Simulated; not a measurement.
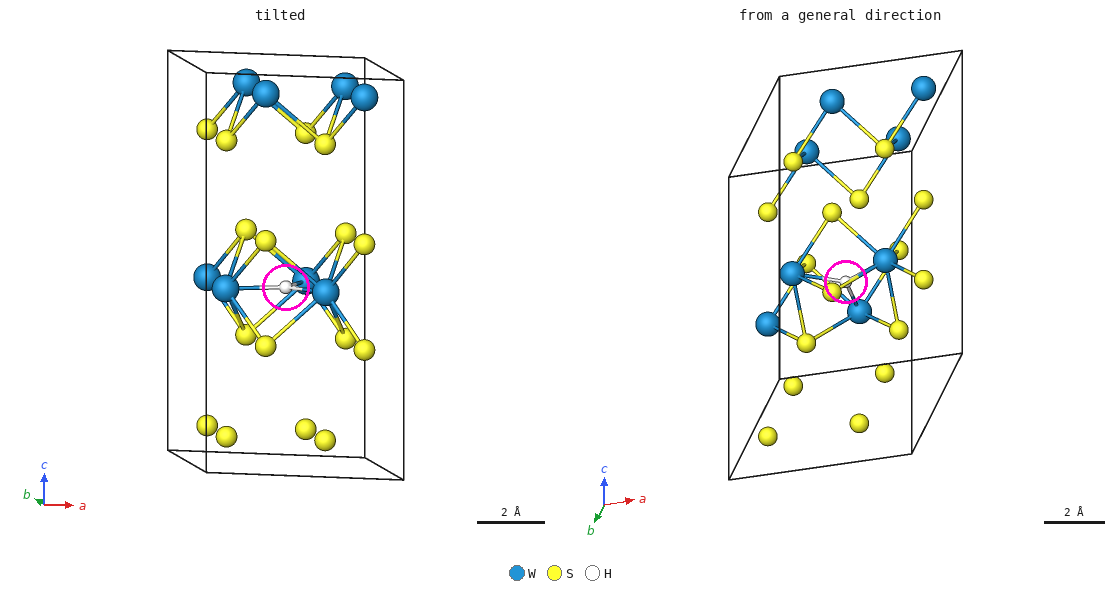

View slightly off an axis and from a general direction, drawn as a ball-and-stick model. The box is the supercell; atoms on or close to its faces, edges and corners are drawn wherever they repeat. The host is WS₂, in a cell of 24 sites, and the cell carries a charge of +1. A ring marks the defect's site.

**What imperfection does the supercell contain?**

An interstitial hydrogen atom. It is bonded to three W in a trigonal planar arrangement at about 1.9 Å. Some metal-metal contacts may not be counted.

The atoms were relaxed in the host's cell with DFT PBE+D3(BJ), scalar-relativistic, plane waves, PAW.

The PBE+D3(BJ) relaxation behind this (25 atoms in its input) took 44 s on 4 threads of virtual AMD Turin (Zen 5), with a peak memory of 1.5 GiB. The machine was shared, and the program was a development build.
